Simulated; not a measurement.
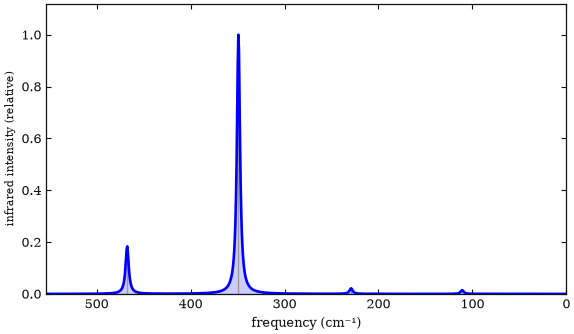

The plot gives the computed infrared spectrum of the zone-centre phonons. Lines are broadened by Lorentzians of 4 cm⁻¹ full width; the spectrum is scaled to its strongest line. These are zero-field (TO) frequencies; inactive modes don't show.

Calculation: perturbation theory at the zone centre of a relaxed insulator, optical modes (intensities summed over a level), dielectric tensors and Born charges, a negative frequency is imaginary, spin-unpolarised plane waves. Level: PBEsol.

For which of these solids was it computed?
A. CdIn₂O₄, Fd-3m (No. 227), 13.9 Å³/atom
B. SiO₂, C222_1 (No. 20), 15.3 Å³/atom
C. TaNO, C2/m (No. 12), 13.4 Å³/atom

Answer. A, CdIn₂O₄: strongest line at 349.1, highest clear line at 467.5 cm⁻¹. The others give: TaNO, strongest line at 501.2, highest clear line at 881.3 cm⁻¹; SiO₂, strongest line at 1057.5, highest clear line at 1141.1 cm⁻¹.

For CdIn₂O₄, limits of the calculation: empty bands loosely converged; response not fully shown to be converged on the k mesh; reference bands not vouched for.

For SiO₂, limits of the calculation: empty bands loosely converged; reference bands not vouched for.

For TaNO, limits of the calculation: empty bands loosely converged; response not fully shown to be converged on the k mesh; reference bands not vouched for.

Time and hardware: 3 timed runs behind this (PBEsol phonon) needed 32 to 95 s of wall time each, on one NVIDIA H100 GPU, with 2 threads of AMD EPYC 7R13 (Zen 3). The hosts were shared, and the program was a development build.
